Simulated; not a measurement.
**What a change does: geometry relaxation on MoSe2**

System: MoSe2 (P6₃/mmc, 6 atoms in the cell).
Method of the first run: Kohn-Sham DFT of a periodic cell, BLYP with D4, built-in PAW, no spin polarisation.

The structure derives from an entry of the Crystallography Open Database. Text and figures count atoms from 1; the logs count them from 0 in places.

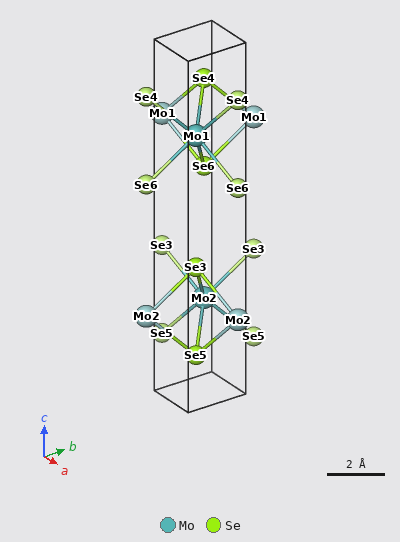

The input geometry (ball-and-stick view of the cell of the calculation, seen slightly off an axis; neighbours outside the cell are drawn fainter; atoms are numbered from 1 in the order of the input).

The input, the first run:
```yaml
crystal:
  lattice:
    - [3.288, 0.0, 0.0]
    - [-1.644, 2.8474915276, 0.0]
    - [0.0, 0.0, 12.9]
  atoms:
    - { symbol: Mo, position: [0.6666666667, 0.3333333333, 0.75] }
    - { symbol: Mo, position: [0.3333333333, 0.6666666667, 0.25] }
    - { symbol: Se, position: [0.6666666667, 0.3333333333, 0.375] }
    - { symbol: Se, position: [0.3333333333, 0.6666666667, 0.875] }
    - { symbol: Se, position: [0.6666666667, 0.3333333333, 0.125] }
    - { symbol: Se, position: [0.3333333333, 0.6666666667, 0.625] }
hamiltonian:
  xc: blyp
  pseudopotentials: { kind: paw }
  dispersion: d4
kpoints:
  mp_grid: { grid: [9, 9, 2] }
scf:
  occupations: { method: fermi_dirac, width: 0.05 }
output:
  forces: true
  stress: true
relax:
  f_tol: 0.01
  max_steps: 40
  cell: { stress_tol: 0.05 }
```

Launched with:
```bash
dft run input.yaml --threads 2 --pin off --max-ram 5632MiB --backend cpu --events-out ev --progress --plain --runs-dir out
```

Hardware: 2 threads of Intel Xeon @ 2.50GHz (Skylake/Cascade Lake), 189 GiB of memory available, shared host.

Output, shortened to warnings, some set-up lines, iterations and results (the first run):
```
WARN: dispersion: an atom stands within reach of a switch of its C6 between two reference coordination numbers of its element: through that C6 alone, e_disp changes by 0.025 eV or more while the distances to its neighbours run over a stretch of 0.05 Å that contains this geometry (sites counted from 0 in the run's list of atoms or, in a supercell that it derives, in that cell's: here a list of 6) …
WARN: dispersion: an atom stands within reach of a switch of its C6 between two reference coordination numbers of its element: through that C6 alone, e_disp changes by 0.025 eV or more while the distances to its neighbours run over a stretch of 0.05 Å that contains this geometry (sites counted from 0 in the run's list of atoms or, in a supercell that it derives, in that cell's: here a list of 6) …
WARN: dispersion: an atom stands within reach of a switch of its C6 between two reference coordination numbers of its element: through that C6 alone, e_disp changes by 0.025 eV or more while the distances to its neighbours run over a stretch of 0.05 Å that contains this geometry (sites counted from 0 in the run's list of atoms or, in a supercell that it derives, in that cell's: here a list of 6) …
WARN: dispersion: an atom stands within reach of a switch of its C6 between two reference coordination numbers of its element: through that C6 alone, e_disp changes by 0.025 eV or more while the distances to its neighbours run over a stretch of 0.05 Å that contains this geometry (sites counted from 0 in the run's list of atoms or, in a supercell that it derives, in that cell's: here a list of 6) …
WARN: dispersion: an atom stands within reach of a switch of its C6 between two reference coordination numbers of its element: through that C6 alone, e_disp changes by 0.025 eV or more while the distances to its neighbours run over a stretch of 0.05 Å that contains this geometry (sites counted from 0 in the run's list of atoms or, in a supercell that it derives, in that cell's: here a list of 6) …
Basis set: ecut = 420 eV, 2395 PW (Γ), exchange–correlation on 48×48×180 points (8 copies of the dense FFT grid, shifted against one another)
Symmetry: 24 space group operations
k-points: 24 of 162
Initial density: superposition of atomic densities (neutral atoms: chi_scale 0, normalization atom), corrected by the library's trained network
[...]
SCF iter   1: F=—  HF=-31867.386672 eV  |F-HF|=—  |Δ(HF+E_count)|=         —  Δρ=1.03e-2  dr2=1.36e-1  ethr=1.77e-3  ⟨swp⟩=6.2  Hψ=4750  notcnv=0
SCF iter   2: F=—  HF=-31867.368633 eV  |F-HF|=—  |Δ(HF+E_count)|=   1.80e-2  Δρ=5.44e-3  dr2=3.22e-2  ethr=1.48e-4  ⟨swp⟩=2.0  Hψ=2006  notcnv=0  defer=48
SCF iter   3: F=—  HF=-31867.365070 eV  |F-HF|=—  |Δ(HF+E_count)|=   3.56e-3  Δρ=2.81e-3  dr2=1.93e-2  ethr=3.50e-5  ⟨swp⟩=2.0  Hψ=2064  notcnv=0  defer=48
SCF iter   4: F=—  HF=-31867.362515 eV  |F-HF|=—  |Δ(HF+E_count)|=   2.55e-3  Δρ=5.78e-4  dr2=2.76e-4  ethr=2.10e-5  ⟨swp⟩=2.0  Hψ=1620  notcnv=0  defer=48
SCF iter   5: F=—  HF=-31867.362522 eV  |F-HF|=—  |Δ(HF+E_count)|=   6.99e-6  Δρ=1.17e-4  dr2=1.03e-5  ethr=3.00e-7  ⟨swp⟩=2.0  Hψ=1894  notcnv=0  defer=48
[... 72 lines ...]
SCF iter   5: F=—  HF=-31867.700750 eV  |F-HF|=—  |Δ(HF+E_count)|=   7.35e-8  Δρ=7.98e-7  dr2=7.81e-10  ethr=6.30e-12  ⟨swp⟩=2.0  Hψ=2332  notcnv=0
SCF iter   6: F=—  HF=-31867.700750 eV  |F-HF|=—  |Δ(HF+E_count)|=   1.87e-9  Δρ=4.25e-7  dr2=3.84e-10  ethr=1.00e-12  ⟨swp⟩=2.6  Hψ=2459  notcnv=0
SCF iter   7: F=-31867.700750 eV  HF=-31867.700750 eV  |F-HF|=2.18e-11  |Δ(HF+E_count)|=  3.67e-10  Δρ=7.91e-8  dr2=4.36e-12  ethr=1.00e-12  ⟨swp⟩=3.0  Hψ=4830  notcnv=0
SCF 10 converged in 7 iterations: F = -31867.700750 eV  dr2 = 4.36e-12
relax step  10: F+E_penalty+E_count = -31867.70074953 eV  Δ(F+E_penalty+E_count) = -2.157e-4 eV  max|allowed force component| = 6.526e-4 eV/Å  Δτ_max = 0.0000 Å  P = -0.008 …
basis re-selected at this cell: Δ(F+E_penalty+E_count) = -2.157e-4 eV, ΔP = -0.002 GPa vs the last step (what re-selecting the basis moved, of the pressure what is left beyond the Pulay correction that the steps carried, after the strain that the cell walked since its last selection, with what the …
SCF converged after 7 iterations
Free energy (F): -31867.700750 eV
Harris-Foulkes:  -31867.700750 eV  (|F-HF|=2.18e-11)
Internal energy: -31867.700734 eV  (E = F + TS)
E sigma→0 (E₀):  -31867.700742 eV
Entropy (-TS):   -0.000016 eV (-0.003 meV/atom)
Fermi energy:    13.125728 eV
--- Per-component energies (eV) ---
  E_band       = -1599.813918
  E_kinetic    = 1363.629281
  E_local      = -11556.522649  (includes V_loc(G=0)·N_el)
  E_nonlocal   = -2107.826672
  E_hartree    = 5473.459389
  E_xc         = -774.786792
  E_vxc        = -836.012590  (∫ρ·V_xc dr)
  E_paw        = -14131.794733  (= ΣΔE_a)
  E_vpaw       = 590.002212  (= ΣTr[D̂ρ^β])
  E_aug_tail   = -0.002318  (compensation charges beyond the density's cutoff)
  E_ewald      = -10129.638031
  E_disp       = -5.440528  (pairwise vdW)
  E_core_change = 1.222320  (= ΣΔE_core)
  E_smearing   = -0.000016  (= −TS)
  E_closure    = 0.000000  (closes the sum)
  Σ components = -31867.700750   (vs F -31867.700750, Δ=0.00e0)
--- Forces (eV/Å), atoms counted from 1 ---
  atom   1  Mo    -0.00000000    -0.00000000     0.00000000
  atom   2  Mo     0.00000000     0.00000000    -0.00000000
  atom   3  Se     0.00000000     0.00000000    -0.00065263
  atom   4  Se     0.00000000    -0.00000000    -0.00065263
  atom   5  Se    -0.00000000     0.00000000     0.00065263
  atom   6  Se     0.00000000    -0.00000000     0.00065263
  max |Σ_I F_I| component: 3.47e-18 eV/Å
--- Stress (GPa, compression-positive) ---
       -0.008376       0.000000      -0.000000
        0.000000      -0.008376      -0.000000
       -0.000000      -0.000000      -0.006540
  P = ⅓ Tr σ = -0.0078 GPa (-0.078 kbar)
--- Relaxed structure (9 steps of the walk, 8 accepted, 1 SCFs on fresh bases) ---
  F+E_penalty+E_count = -31867.70074953 eV   max|allowed force component| = 6.526e-4 eV/Å   (the final SCF, on the basis selected at the relaxed cell)
  cell:  # Å, volume = 122.2028 Å³
    - [3.3380359573715706, -3.2454130549704265e-33, -1.8362205442595835e-33]
[...]
```

The second run used a changed input.

The two runs side by side:

| quantity | the first run | the second run |
| --- | --- | --- |
| outcome | converged | converged |
| free energy per atom (eV) | −5311.2835 | −5311.4360 |
| pressure (GPa) | −0.01 | 0.02 |
| volume per atom (Å³) | 20.37 | 19.75 |
| largest force (eV/Å) | 0.001 | 0.001 |
| SCF iterations | 62 | 39 |
| irreducible k-points | 24 | 24 |
| wall time (shared host) | 85 s | 51 s |

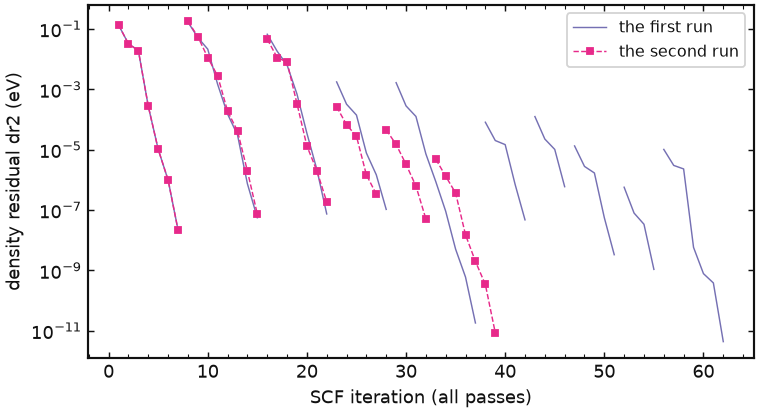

Convergence of the two runs: density residual dr2 against the SCF iteration. A break in a curve parts two SCF passes. The first run takes 62 iterations in all, and the second run takes 39.

Which change of the input explains these differences?

The change (lines with − go, lines with + come):
```diff
-  dispersion: d4
+  dispersion: d3bj
```

The total energies belong to different models, so their difference says nothing on which is more stable or more accurate. The volume per atom goes from 20.37 to 19.75 Å³. The SCF takes 39 iterations over all geometry steps against 62. On the same kind of shared host the second run took about 0.6 times as long.

Output, shortened to warnings, some set-up lines, iterations and results (the second run):
```
Basis set: ecut = 420 eV, 2395 PW (Γ), exchange–correlation on 48×48×180 points (8 copies of the dense FFT grid, shifted against one another)
Symmetry: 24 space group operations
k-points: 24 of 162
Initial density: superposition of atomic densities (neutral atoms: chi_scale 0, normalization atom), corrected by the library's trained network
[...]
SCF iter   1: F=—  HF=-31868.376673 eV  |F-HF|=—  |Δ(HF+E_count)|=         —  Δρ=1.03e-2  dr2=1.36e-1  ethr=1.77e-3  ⟨swp⟩=6.2  Hψ=4750  notcnv=0
SCF iter   2: F=—  HF=-31868.358634 eV  |F-HF|=—  |Δ(HF+E_count)|=   1.80e-2  Δρ=5.44e-3  dr2=3.22e-2  ethr=1.48e-4  ⟨swp⟩=2.0  Hψ=2006  notcnv=0  defer=48
SCF iter   3: F=—  HF=-31868.355070 eV  |F-HF|=—  |Δ(HF+E_count)|=   3.56e-3  Δρ=2.81e-3  dr2=1.93e-2  ethr=3.50e-5  ⟨swp⟩=2.0  Hψ=2064  notcnv=0  defer=48
SCF iter   4: F=—  HF=-31868.352516 eV  |F-HF|=—  |Δ(HF+E_count)|=   2.55e-3  Δρ=5.78e-4  dr2=2.76e-4  ethr=2.10e-5  ⟨swp⟩=2.0  Hψ=1620  notcnv=0  defer=48
SCF iter   5: F=—  HF=-31868.352523 eV  |F-HF|=—  |Δ(HF+E_count)|=   6.99e-6  Δρ=1.17e-4  dr2=1.03e-5  ethr=3.00e-7  ⟨swp⟩=2.0  Hψ=1894  notcnv=0  defer=48
[... 41 lines ...]
SCF iter   5: F=—  HF=-31868.616031 eV  |F-HF|=—  |Δ(HF+E_count)|=   1.98e-7  Δρ=1.27e-6  dr2=1.98e-9  ethr=1.64e-11  ⟨swp⟩=2.2  Hψ=1894  notcnv=0
SCF iter   6: F=—  HF=-31868.616031 eV  |F-HF|=—  |Δ(HF+E_count)|=   6.69e-9  Δρ=3.10e-7  dr2=3.42e-10  ethr=2.15e-12  ⟨swp⟩=2.0  Hψ=1771  notcnv=0
SCF iter   7: F=-31868.616031 eV  HF=-31868.616031 eV  |F-HF|=1.09e-11  |Δ(HF+E_count)|=  5.46e-11  Δρ=6.99e-8  dr2=8.63e-12  ethr=1.00e-12  ⟨swp⟩=4.1  Hψ=4043  notcnv=0
SCF 6 converged in 7 iterations: F = -31868.616031 eV  dr2 = 8.63e-12
relax step   6: F+E_penalty+E_count = -31868.61603098 eV  Δ(F+E_penalty+E_count) = +3.701e-4 eV  max|allowed force component| = 1.027e-3 eV/Å  Δτ_max = 0.0000 Å  P = +0.017 …
basis re-selected at this cell: Δ(F+E_penalty+E_count) = +3.701e-4 eV, ΔP = -0.002 GPa vs the last step (what re-selecting the basis moved, of the pressure what is left beyond the Pulay correction that the steps carried, after the strain that the cell walked since its last selection, with what the …
SCF converged after 7 iterations
Free energy (F): -31868.616031 eV
Harris-Foulkes:  -31868.616031 eV  (|F-HF|=1.09e-11)
Internal energy: -31868.616006 eV  (E = F + TS)
E sigma→0 (E₀):  -31868.616019 eV
Entropy (-TS):   -0.000025 eV (-0.004 meV/atom)
Fermi energy:    13.669617 eV
--- Per-component energies (eV) ---
  E_band       = -1551.345391
  E_kinetic    = 1366.318949
  E_local      = -11241.652855  (includes V_loc(G=0)·N_el)
  E_nonlocal   = -2107.873019
  E_hartree    = 5339.523656
  E_xc         = -775.832716
  E_vxc        = -837.455777  (∫ρ·V_xc dr)
  E_paw        = -14131.691181  (= ΣΔE_a)
  E_vpaw       = 590.272232  (= ΣTr[D̂ρ^β])
  E_aug_tail   = -0.002319  (compensation charges beyond the density's cutoff)
  E_ewald      = -10312.093993
  E_disp       = -6.534849  (pairwise vdW)
  E_core_change = 1.222320  (= ΣΔE_core)
  E_smearing   = -0.000025  (= −TS)
  E_closure    = -0.000000  (closes the sum)
  Σ components = -31868.616031   (vs F -31868.616031, Δ=0.00e0)
--- Forces (eV/Å), atoms counted from 1 ---
  atom   1  Mo    -0.00000000     0.00000000     0.00000000
  atom   2  Mo     0.00000000    -0.00000000    -0.00000000
  atom   3  Se    -0.00000000    -0.00000000     0.00102675
  atom   4  Se     0.00000000     0.00000000     0.00102675
  atom   5  Se    -0.00000000    -0.00000000    -0.00102675
  atom   6  Se     0.00000000     0.00000000    -0.00102675
  max |Σ_I F_I| component: 1.16e-18 eV/Å
--- Stress (GPa, compression-positive) ---
        0.024944       0.000000      -0.000000
        0.000000       0.024944       0.000000
       -0.000000       0.000000       0.001570
  P = ⅓ Tr σ = 0.0172 GPa (0.172 kbar)
--- Relaxed structure (5 steps of the walk, 5 accepted, 1 SCFs on fresh bases) ---
  F+E_penalty+E_count = -31868.61603098 eV   max|allowed force component| = 1.027e-3 eV/Å   (the final SCF, on the basis selected at the relaxed cell)
  cell:  # Å, volume = 118.4860 Å³
    - [3.308950539501721, -1.3691586325656488e-33, 6.832448536779845e-34]
[...]
```

For both runs: Points of doubt noted for this run: forces on files of another functional.
